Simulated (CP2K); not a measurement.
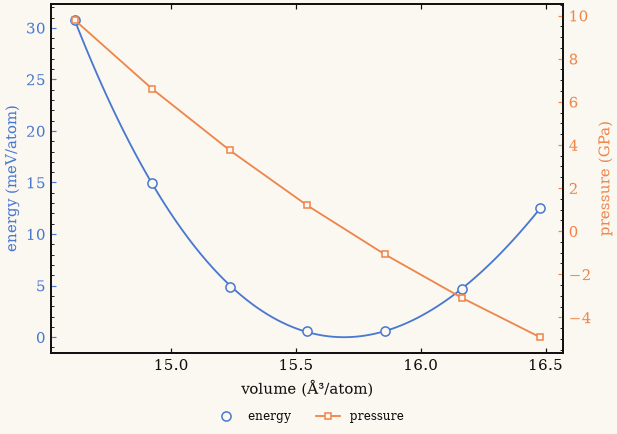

Plotted: energy and pressure against volume for NiSe, space group P6_3/mmc (No. 194).

Starting cell:
```yaml
crystal:
  lattice:
    - [3.66130, 0.00000, 0.00000]
    - [-1.83065, 3.17078, 0.00000]
    - [0.00000, 0.00000, 5.35620]
  atoms:
    - { symbol: Se, position: [0.66667, 0.33333, 0.75000] }
    - { symbol: Se, position: [0.33333, 0.66667, 0.25000] }
    - { symbol: Ni, position: [0.00000, 0.00000, 0.50000] }
    - { symbol: Ni, position: [0.00000, 0.00000, 0.00000] }
```

Computed with CP2K 2026.2: DFT in Gaussian orbitals with a plane-wave density, collinear spins; energies at scaled volumes of the given cell, shape and fractions fixed, counted from the fit's minimum, third-order Birch-Murnaghan fit. Level: PBE, collinear spin.

- k mesh: 8×8×5
- occupations: Fermi–Dirac
- smearing width: 0.05 eV
- potentials: GTH PBE with UZH TZVP basis
- density cutoff: 8844 eV
- program settings: ngrids 5, basis sets Se TZVP-MOLOPT-PBE-GTH-q6, basis sets Ni TZVP-MOLOPT-PBE-GTH-q18, cutoff ry 650 Ry, rel cutoff ry 60 Ry

How stiff is the solid, and where is its volume at rest?

Answer. A third-order Birch–Murnaghan fit gives V0 = 15.69 Å³/atom, B0 = 113 GPa and B′ = 5.7.

Read off the course of the pressure.

Answer. It falls from 9.80 GPa at volume 14.61 Å³/atom to −4.92 GPa at 16.48 Å³/atom, and changes sign near 15.71 Å³/atom.

Caveats: shape and atomic fractions are frozen while scaling, which makes layered, chain and framework solids too stiff.

Time and hardware: the PBE equation of state behind this (4 atoms in its input) took 23 min (wall time) on one thread of Arm Neoverse V1. The host was shared, so the time is rough.
